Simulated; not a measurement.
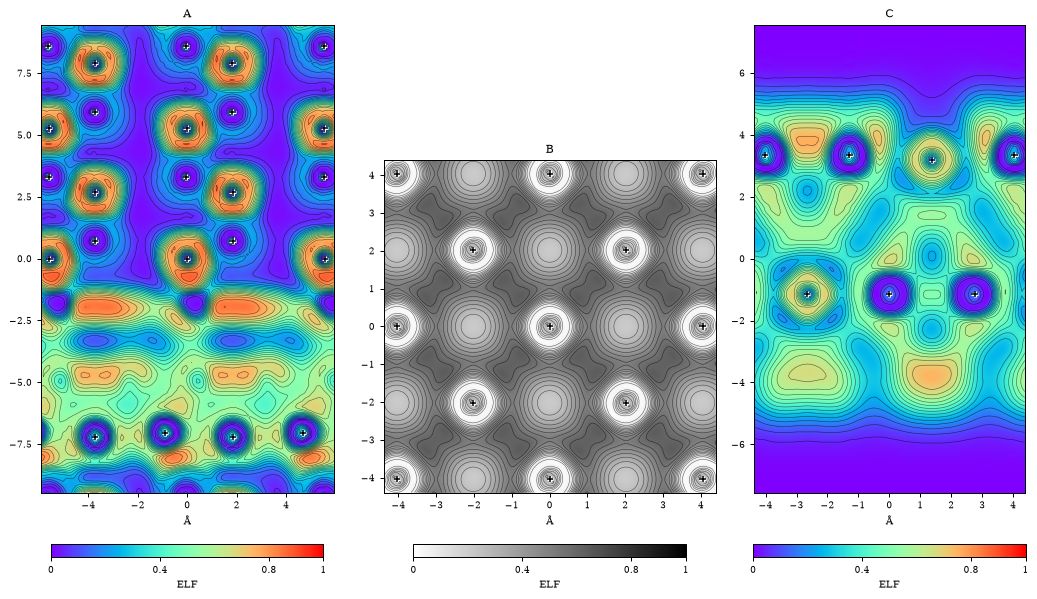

The ELF of 3 systems, each on a plane through atoms (crosses mark nuclei in the plane).

Level of theory: DFT PBE, scalar-relativistic, plane waves, PAW.

System 1: Al$_{2}$Ru (slab), the (110) plane of the calculation cell, a cut from vacuum to vacuum. Relaxed with some atoms or directions held in place (force components of up to 1.0 eV/Å remain); computed without spin polarisation.

```xyz
12
Lattice="4.6716 0.0000 0.0000 -2.2688 4.0837 0.0000 0.0000 0.0000 23.6266" Properties=species:S:1:pos:R:3 pbc="T T T"
Al    0.0523    1.3436    8.4999
Al    2.3505    2.7401    8.4999
Ru    2.3358    0.0000    8.4999
Al    0.0147    2.7401   10.7087
Al    2.3881    1.3436   10.7087
Ru    0.0000    0.0000   10.7087
Al    1.2534    3.3994   12.9426
Al    1.1495    0.6843   12.9426
Ru   -1.1344    2.0418   12.9003
Al    3.5142    0.7157   15.2143
Al   -1.1114    3.3679   15.2143
Ru    1.2014    2.0418   15.0527
```

System 2: Al, the (010) plane of the conventional cell. Space group Fm-3m; a cell that goes back to a database of computed crystals (as listed there, or changed since), not necessarily the ambient phase; computed without spin polarisation.

System 3: AlGaN (interface cell), the (100) plane of the calculation cell. 

```cif
data_structure
_symmetry_space_group_name_H-M 'P 1'
_symmetry_Int_Tables_number 1
_cell_length_a 5.5744
_cell_length_b 5.5744
_cell_length_c 18.2164
_cell_angle_alpha 90.000
_cell_angle_beta 90.000
_cell_angle_gamma 120.000
_cell_volume 490.21
loop_
_atom_site_label
_atom_site_type_symbol
_atom_site_fract_x
_atom_site_fract_y
_atom_site_fract_z
_atom_site_occupancy
N1 N 0.70943 0.66867 0.03381 1
N2 N 0.39792 0.01169 0.03379 1
N3 N 0.05241 0.32318 0.03378 1
Ga1 Ga 0.38658 0.33449 0.07388 1
Ga2 Ga 0.05323 0.66785 0.06386 1
Ga3 Ga 0.71991 0.00112 0.07400 1
N4 N 0.38630 0.33422 0.18076 1
N5 N 0.05299 0.66755 0.17515 1
N6 N 0.71966 0.00089 0.18095 1
Ga4 Ga 0.72283 0.66729 0.21472 1
Ga5 Ga 0.38289 0.99770 0.21472 1
Ga6 Ga 0.05319 0.33762 0.21473 1
N7 N 0.72016 0.66689 0.32288 1
N8 N 0.38504 0.00008 0.32288 1
N9 N 0.05335 0.33523 0.32289 1
Ga7 Ga 0.38619 0.33405 0.35890 1
Ga8 Ga 0.05283 0.66741 0.35899 1
Ga9 Ga 0.71948 0.00069 0.35830 1
N10 N 0.38608 0.33393 0.46815 1
N11 N 0.05276 0.66738 0.46635 1
N12 N 0.71944 0.00064 0.46637 1
Ga10 Ga 0.72250 0.66989 0.50540 1
Ga11 Ga 0.38560 0.99754 0.50542 1
Ga12 Ga 0.05023 0.33450 0.50534 1
Al1 Al 0.89839 0.33439 0.64643 1
Al2 Al 0.39078 0.33831 0.63706 1
Al3 Al 0.87912 0.82997 0.64642 1
Al4 Al 0.39330 0.84960 0.64667 1
Al5 Al 0.70995 0.50420 0.76922 1
Al6 Al 0.22241 0.49072 0.76955 1
Al7 Al 0.72289 0.00390 0.79625 1
Al8 Al 0.23614 0.01654 0.76986 1
Al9 Al 0.61012 0.66005 0.92979 1
Al10 Al 0.05373 0.66836 0.88121 1
Al11 Al 0.48920 0.11175 0.92985 1
Al12 Al 0.06190 0.23279 0.92982 1
```

Which map belongs to which system?

Answer. Panel A is system 3, AlGaN: the plane holds N, Ga and Al. Ga–N (1.95 Å): the ELF peaks at about 0.85 in the valence shell of N, 0.7 Å from its nucleus, and is about 0.50 at the midpoint. Panel B is system 2, Al: the plane holds Al. Al–Al (2.86 Å): the ELF peaks at about 0.65 between the atoms. Panel C is system 1, Al$_{2}$Ru: the plane holds Al and Ru.

Wall-clock times: PBE relaxation (12 atoms), 12 min on one thread; PBE cell relaxation (2 runs), 1.4 s to 69 min each on 4 to 8 threads. They ran on Arm Neoverse V2 or Intel Xeon at 2.5 GHz (Skylake/Cascade Lake). Launch command of the longest: `dft run input.yaml --threads 8 --pin off --max-ram 20480MiB --backend cpu --events-out ev --progress --plain --runs-dir out`. Each time covers all that its run computed. The hosts were shared with other jobs. The program was a development build.
